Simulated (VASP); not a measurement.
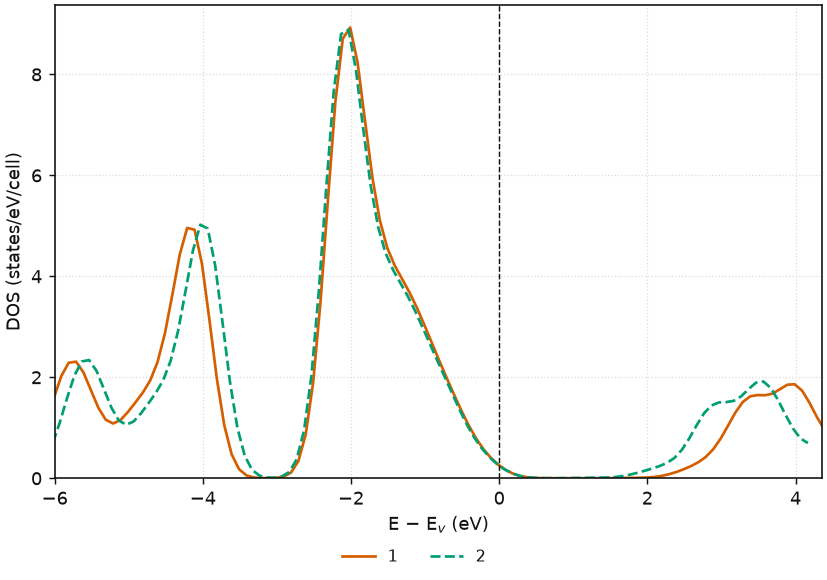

Total densities of states of zincblende CuI, space group F-43m (No. 216), 2 atoms in the primitive cell (cubic a = 5.946 Å), by two methods on the same cell. The DOS curves are built from the levels of the k mesh with Gaussians 0.55 eV wide, which also blur the band edges; ripples of that width can come from the mesh. Each is counted from its own valence-band top.

Which curve is which? The methods: PBEsol, r2SCAN.

1 is r2SCAN; 2 is PBEsol. r2SCAN gives a gap of 1.79 eV and PBEsol gives a gap of 1.19 eV.

Settings. r2SCAN: VASP PAW PBE potentials, release 64 (Cu, I), no spin polarisation, no spin-orbit coupling, 8×8×8 k mesh, 520 eV cutoff, Gaussian smearing of 0.03 eV (VASP 6.6.1). PBEsol: VASP PAW PBE potentials, release 64 (Cu, I), no spin polarisation, no spin-orbit coupling, 8×8×8 k mesh, 600 eV cutoff, Gaussian smearing of 0.03 eV (VASP 6.6.1).

Gaps are the smallest over all k points computed. The PAW data sets were made with another functional. Spin-orbit coupling is left out, which matters for I. LDA, GGA and most meta-GGA functionals understate gaps. The cell was derived from a database entry in an earlier step, so it needn't be the measured one. PBEsol: the relaxation stopped at its first step, so nothing moved.

Wall times with 2 atoms in the input: PBEsol cell relaxation, 28 s on one MPI rank of Intel Xeon Platinum 8559C (Emerald Rapids); r2SCAN band structure, 4.7 min on one MPI rank of Intel Xeon Platinum 8488C (Sapphire Rapids). Launch command: `mpirun -np 1 vasp_std > vasp.out`. Each time covers all that its run computed. The hosts were shared with other jobs.
